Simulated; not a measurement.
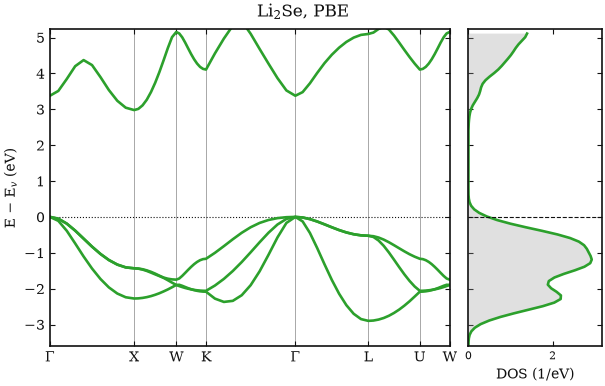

Band structure and density of states. Energies are counted from the top of the valence band. The path runs straight from each named point to the next. The DOS curve is built from the levels of the k mesh with Gaussians 0.55 eV wide, which also blur the band edges; ripples of that width can come from the mesh.

**What lattice type does the k path imply?**

A face-centred cubic lattice: the path Γ–X–W–K–Γ–L–U–W runs through the special points of its Brillouin zone.

System: antifluorite-type Li2Se, space group Fm-3m, 3 atoms in the primitive cell.

```cif
data_structure
_symmetry_space_group_name_H-M 'Fm-3m'
_symmetry_Int_Tables_number 225
_cell_length_a 6.0050
_cell_length_b 6.0050
_cell_length_c 6.0050
_cell_angle_alpha 90.000
_cell_angle_beta 90.000
_cell_angle_gamma 90.000
_cell_volume 216.54
loop_
_atom_site_label
_atom_site_type_symbol
_atom_site_symmetry_multiplicity
_atom_site_Wyckoff_symbol
_atom_site_fract_x
_atom_site_fract_y
_atom_site_fract_z
_atom_site_occupancy
Se1 Se 4 a 0.00000 0.00000 0.00000 1
Li1 Li 8 c 0.25000 0.25000 0.75000 1
```

Level of theory: PBE, all-electron LAPW, no spin polarisation, no spin-orbit coupling, 8×8×8 k mesh, Fermi-Dirac smearing of 0.05 eV.

**Read off the fundamental gap and say whether it is direct.**

The bands leave a gap. The gap along this path is 2.98 eV and indirect, from the valence-band top at Γ to the conduction-band bottom at X; the smallest direct gap is 3.38 eV, at Γ.

**Where is the tallest peak of the filled states in the window?**

Within the window shown, the tallest peak of the filled states lies 1.2 eV under the valence-band top, at about 2.9 states per eV and cell.

**What are the direct gaps at K, U and X?**

The direct gaps are 5.28 eV at K, 5.28 eV at U and 4.41 eV at X.

Spin-orbit coupling is left out, which matters for Se. LDA, GGA and most meta-GGA functionals understate gaps.

Timing: the PBE band structure behind this (3 atoms in its input) needed 3.2 s (wall time) on 2 threads of Intel Xeon Platinum 8375C (Ice Lake). Command: `dft run input.yaml --threads 2 --pin off --max-ram 6144MiB --backend cpu --events-out ev --progress --plain --runs-dir out`. The host was shared with other jobs. The program was a development build.
